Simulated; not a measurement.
**Two runs on ZrO₂**

System: ZrO₂ (Pnma, 12 atoms in the cell).
Method of run 1: Kohn-Sham DFT of a periodic cell, PBE, built-in PAW, no spin polarisation.

The structure derives from a Materials Project entry. Text and figures count atoms from 1; the logs count them from 0 in places.

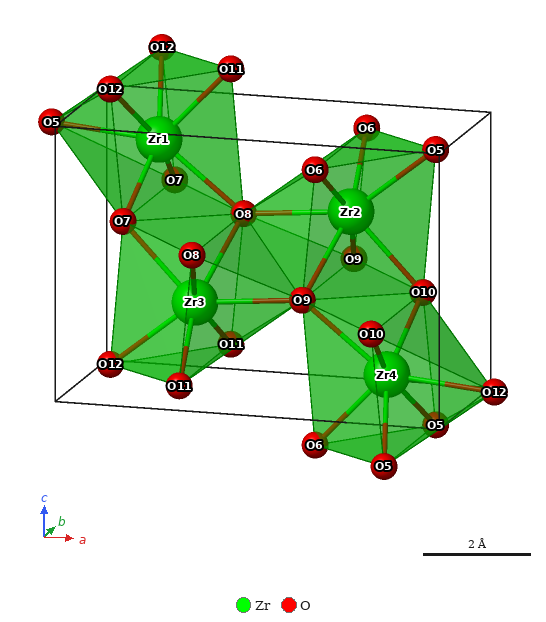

**Figure 1.** The input geometry (polyhedral view of the cell of the calculation, seen at an oblique angle; polyhedra are completed across the faces of the cell; atoms are numbered from 1 in the order of the input).

### Input file, run 1
```yaml
crystal:
  lattice:
    - [7.5095973587, 0.0, 0.0]
    - [0.0, 3.3774060632, 0.0]
    - [0.0, 0.0, 5.3150778644]
  atoms:
    - { symbol: Zr, position: [0.1695677, 0.75, 0.85604599] }
    - { symbol: Zr, position: [0.6695677, 0.75, 0.64395401] }
    - { symbol: Zr, position: [0.3304323, 0.25, 0.35604599] }
    - { symbol: Zr, position: [0.8304323, 0.25, 0.14395401] }
    - { symbol: O, position: [0.89001977, 0.75, 0.89155425] }
    - { symbol: O, position: [0.64336367, 0.25, 0.86905084] }
    - { symbol: O, position: [0.14336367, 0.25, 0.63094916] }
    - { symbol: O, position: [0.39001977, 0.75, 0.60844575] }
    - { symbol: O, position: [0.60998023, 0.25, 0.39155425] }
    - { symbol: O, position: [0.85663633, 0.75, 0.36905084] }
    - { symbol: O, position: [0.35663633, 0.75, 0.13094916] }
    - { symbol: O, position: [0.10998023, 0.25, 0.10844575] }
hamiltonian:
  xc: pbe
  pseudopotentials: { kind: paw }
kpoints:
  mp_grid: { grid: [4, 8, 5] }
scf:
  occupations: { method: fermi_dirac, width: 0.05 }
output:
  forces: true
  stress: true
  eigenvalues: true
  write_density: true
  write_potential: true
  elf: true
  volumetric_format: npy
```

Launched with:
```bash
dft run input.yaml --threads 4 --pin off --max-ram 11264MiB --backend cpu --events-out ev --progress --plain --runs-dir out
```

Hardware: 4 threads of Arm Neoverse V2, 24 GiB of memory available, shared host.

### Output, shortened to warnings, some set-up lines, iterations and results (run 1)
```
Basis set: ecut = 420 eV, 2643 PW (Γ), exchange–correlation on 108×48×72 points (8 copies of the dense FFT grid, shifted against one another)
Symmetry: 8 space group operations
k-points: 45 of 160
Initial density: superposition of atomic densities (neutral atoms: chi_scale 0, normalization atom), corrected by the library's trained network
[...]
SCF iter   1: F=—  HF=-21295.258052 eV  |F-HF|=—  |Δ(HF+E_count)|=         —  Δρ=3.31e-3  dr2=5.44e-3  ethr=1.77e-3  ⟨swp⟩=5.8  Hψ=10477  notcnv=0  defer=6
SCF iter   2: F=—  HF=-21295.259760 eV  |F-HF|=—  |Δ(HF+E_count)|=   1.71e-3  Δρ=1.83e-3  dr2=1.19e-3  ethr=5.66e-6  ⟨swp⟩=2.0  Hψ=5284  notcnv=0  defer=23
SCF iter   3: F=—  HF=-21295.261317 eV  |F-HF|=—  |Δ(HF+E_count)|=   1.56e-3  Δρ=6.90e-4  dr2=3.55e-4  ethr=1.24e-6  ⟨swp⟩=2.2  Hψ=4072  notcnv=0  defer=23
SCF iter   4: F=—  HF=-21295.261532 eV  |F-HF|=—  |Δ(HF+E_count)|=   2.16e-4  Δρ=1.02e-4  dr2=6.47e-6  ethr=3.70e-7  ⟨swp⟩=2.2  Hψ=3955  notcnv=0  defer=23
SCF iter   5: F=—  HF=-21295.261446 eV  |F-HF|=—  |Δ(HF+E_count)|=   8.62e-5  Δρ=5.01e-5  dr2=2.34e-6  ethr=6.74e-9  ⟨swp⟩=2.0  Hψ=4450  notcnv=0  defer=23
SCF iter   6: F=-21295.261447 eV  HF=-21295.261447 eV  |F-HF|=6.08e-8  |Δ(HF+E_count)|=   3.02e-7  Δρ=9.48e-6  dr2=7.61e-8  ethr=1.04e-10  ⟨swp⟩=13.0  Hψ=19903  notcnv=0
SCF 1 converged in 6 iterations: F = -21295.261447 eV  dr2 = 7.61e-8
SCF converged after 6 iterations
Free energy (F): -21295.261447 eV
Harris-Foulkes:  -21295.261447 eV  (|F-HF|=6.08e-8)
Internal energy: -21295.261447 eV  (E = F + TS)
E sigma→0 (E₀):  -21295.261447 eV
Fermi energy:    13.152280 eV
--- Per-component energies (eV) ---
  E_band       = -302.005523
  E_kinetic    = 2773.623646
  E_local      = -5111.211565  (includes V_loc(G=0)·N_el)
  E_nonlocal   = 686.888431
  E_hartree    = 1744.921085
  E_xc         = -1253.098025
  E_vxc        = -1538.329652  (∫ρ·V_xc dr)
  E_paw        = -13078.058596  (= ΣΔE_a)
  E_vpaw       = -602.847331  (= ΣTr[D̂ρ^β])
  E_aug_tail   = 0.020015  (compensation charges beyond the density's cutoff)
  E_ewald      = -7058.346437
  E_smearing   = -0.000000  (= −TS)
  E_closure    = -0.000000  (closes the sum)
  Σ components = -21295.261447   (vs F -21295.261447, Δ=0.00e0)
--- Forces (eV/Å), atoms counted from 1 ---
  atom   1  Zr    -0.02245634     0.00000000    -0.02080072
  atom   2  Zr    -0.02245634    -0.00000000     0.02080072
  atom   3  Zr     0.02245634     0.00000000    -0.02080072
  atom   4  Zr     0.02245634    -0.00000000     0.02080072
  atom   5  O      0.05828744     0.00000000    -0.18503631
  atom   6  O     -0.71449156    -0.00000000     0.27946489
  atom   7  O     -0.71449156     0.00000000    -0.27946489
  atom   8  O      0.05828744    -0.00000000     0.18503631
  atom   9  O     -0.05828744     0.00000000    -0.18503631
  atom  10  O      0.71449156    -0.00000000     0.27946489
  atom  11  O      0.71449156     0.00000000    -0.27946489
  atom  12  O     -0.05828744    -0.00000000     0.18503631
  max |Σ_I F_I| component: 6.25e-17 eV/Å
--- Stress (GPa, compression-positive) ---
       19.323243      -0.000000      -0.000000
       -0.000000      19.876659       0.000000
       -0.000000       0.000000      19.322434
  P = ⅓ Tr σ = 19.5074 GPa (195.074 kbar)
```

For run 2 the input was changed thus:
```diff
-    - [7.5095973587, 0.0, 0.0]
-    - [0.0, 3.3774060632, 0.0]
-    - [0.0, 0.0, 5.3150778644]
+    - [7.8164458336, 0.0, 0.0]
+    - [0.0, 3.5154097205, 0.0]
+    - [0.0, 0.0, 5.5322564239]
```

What does this change do to the results?

With the same functional and potentials, run 2 lies 36.1 meV per atom lower. The gap on the mesh goes from 4.37 to 3.93 eV. The pressure goes from 19.51 to −8.56 GPa. The largest force goes from 0.767 to 0.473 eV/Å. The volume per atom goes from 11.23 to 12.67 Å³. The SCF takes 7 iterations against 6. The plane waves at Γ go from 2643 to 2935.

### Output, shortened to warnings, some set-up lines, iterations and results (run 2)
```
Basis set: ecut = 420 eV, 2935 PW (Γ), exchange–correlation on 108×48×80 points (8 copies of the dense FFT grid, shifted against one another)
Symmetry: 8 space group operations
k-points: 45 of 160
Initial density: superposition of atomic densities (neutral atoms: chi_scale 0, normalization atom), corrected by the library's trained network
[...]
SCF iter   1: F=—  HF=-21295.692167 eV  |F-HF|=—  |Δ(HF+E_count)|=         —  Δρ=2.77e-3  dr2=4.11e-3  ethr=1.77e-3  ⟨swp⟩=5.4  Hψ=10357  notcnv=0
SCF iter   2: F=—  HF=-21295.693536 eV  |F-HF|=—  |Δ(HF+E_count)|=   1.37e-3  Δρ=1.55e-3  dr2=1.12e-3  ethr=4.28e-6  ⟨swp⟩=2.0  Hψ=5289  notcnv=0  defer=7
SCF iter   3: F=—  HF=-21295.695025 eV  |F-HF|=—  |Δ(HF+E_count)|=   1.49e-3  Δρ=7.12e-4  dr2=6.05e-4  ethr=1.17e-6  ⟨swp⟩=2.0  Hψ=3947  notcnv=0  defer=7
SCF iter   4: F=—  HF=-21295.695040 eV  |F-HF|=—  |Δ(HF+E_count)|=   1.53e-5  Δρ=1.01e-4  dr2=7.30e-6  ethr=6.30e-7  ⟨swp⟩=2.0  Hψ=3689  notcnv=0  defer=7
SCF iter   5: F=—  HF=-21295.695099 eV  |F-HF|=—  |Δ(HF+E_count)|=   5.89e-5  Δρ=4.62e-5  dr2=2.44e-6  ethr=7.61e-9  ⟨swp⟩=2.0  Hψ=4479  notcnv=0  defer=7
SCF iter   6: F=—  HF=-21295.695100 eV  |F-HF|=—  |Δ(HF+E_count)|=   2.42e-7  Δρ=1.48e-5  dr2=2.50e-7  ethr=2.54e-9  ⟨swp⟩=2.0  Hψ=3901  notcnv=0  defer=7
SCF iter   7: F=-21295.695100 eV  HF=-21295.695100 eV  |F-HF|=3.70e-8  |Δ(HF+E_count)|=   1.59e-7  Δρ=4.78e-6  dr2=2.35e-8  ethr=1.04e-10  ⟨swp⟩=14.1  Hψ=17953  notcnv=0
SCF 1 converged in 7 iterations: F = -21295.695100 eV  dr2 = 2.35e-8
SCF converged after 7 iterations
Free energy (F): -21295.695100 eV
Harris-Foulkes:  -21295.695100 eV  (|F-HF|=3.70e-8)
Internal energy: -21295.695100 eV  (E = F + TS)
E sigma→0 (E₀):  -21295.695100 eV
Fermi energy:    11.177505 eV
--- Per-component energies (eV) ---
  E_band       = -473.434501
  E_kinetic    = 2729.795500
  E_local      = -5460.270055  (includes V_loc(G=0)·N_el)
  E_nonlocal   = 685.115301
  E_hartree    = 1846.447329
  E_xc         = -1241.886083
  E_vxc        = -1523.078762  (∫ρ·V_xc dr)
  E_paw        = -13073.658443  (= ΣΔE_a)
  E_vpaw       = -597.910991  (= ΣTr[D̂ρ^β])
  E_aug_tail   = 0.019853  (compensation charges beyond the density's cutoff)
  E_ewald      = -6781.258501
  E_smearing   = -0.000000  (= −TS)
  E_closure    = 0.000000  (closes the sum)
  Σ components = -21295.695100   (vs F -21295.695100, Δ=0.00e0)
--- Forces (eV/Å), atoms counted from 1 ---
  atom   1  Zr     0.08706309     0.00000000     0.05477863
  atom   2  Zr     0.08706309    -0.00000000    -0.05477863
  atom   3  Zr    -0.08706309     0.00000000     0.05477863
  atom   4  Zr    -0.08706309    -0.00000000    -0.05477863
  atom   5  O     -0.00750643     0.00000000     0.08531012
  atom   6  O      0.45733892    -0.00000000    -0.12150516
  atom   7  O      0.45733892     0.00000000     0.12150516
  atom   8  O     -0.00750643    -0.00000000    -0.08531012
  atom   9  O      0.00750643     0.00000000     0.08531012
  atom  10  O     -0.45733892    -0.00000000    -0.12150516
  atom  11  O     -0.45733892     0.00000000     0.12150516
  atom  12  O      0.00750643    -0.00000000    -0.08531012
  max |Σ_I F_I| component: 1.39e-17 eV/Å
--- Stress (GPa, compression-positive) ---
       -8.034202      -0.000000      -0.000000
       -0.000000      -8.819661       0.000000
       -0.000000       0.000000      -8.820690
  P = ⅓ Tr σ = -8.5582 GPa (-85.582 kbar)
```

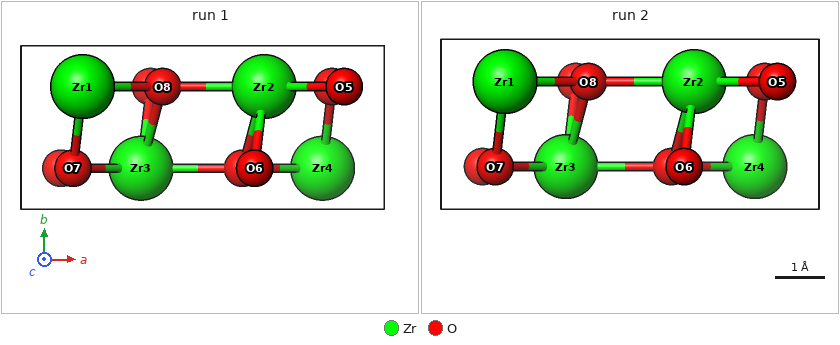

**Figure 2.** The two input geometries at one scale (ball-and-stick view of the cell of the calculation, along the c axis). No atom moves by more than 0.005 Å relative to the cell. Cell: a 7.510 → 7.816 Å (+4.1 %), b 3.377 → 3.515 Å (+4.1 %), c 5.315 → 5.532 Å (+4.1 %). Volume +12.8 %. Among the contacts that change: O–Zr 2.203 → 2.293 Å, O–Zr 2.115 → 2.201 Å, O–Zr 2.079 → 2.164 Å, O–Zr 2.027 → 2.110 Å.

### The two runs side by side

| quantity | run 1 | run 2 |
| --- | --- | --- |
| outcome | converged | converged |
| free energy per atom (eV) | −1774.6051 | −1774.6413 |
| gap on the mesh (eV) | 4.37 | 3.93 |
| pressure (GPa) | 19.51 | −8.56 |
| volume per atom (Å³) | 11.23 | 12.67 |
| largest force (eV/Å) | 0.767 | 0.473 |
| SCF iterations | 6 | 7 |
| irreducible k-points | 45 | 45 |
| plane waves at Γ | 2643 | 2935 |
| wall time (shared host) | 6.6 s | 7.6 s |

For run 1: The cell is under a pressure of 19.5 GPa at this level, so it is not at its volume of zero pressure. For run 2: The cell is under a tension of 8.6 GPa at this level, so it is not at its volume of zero pressure.
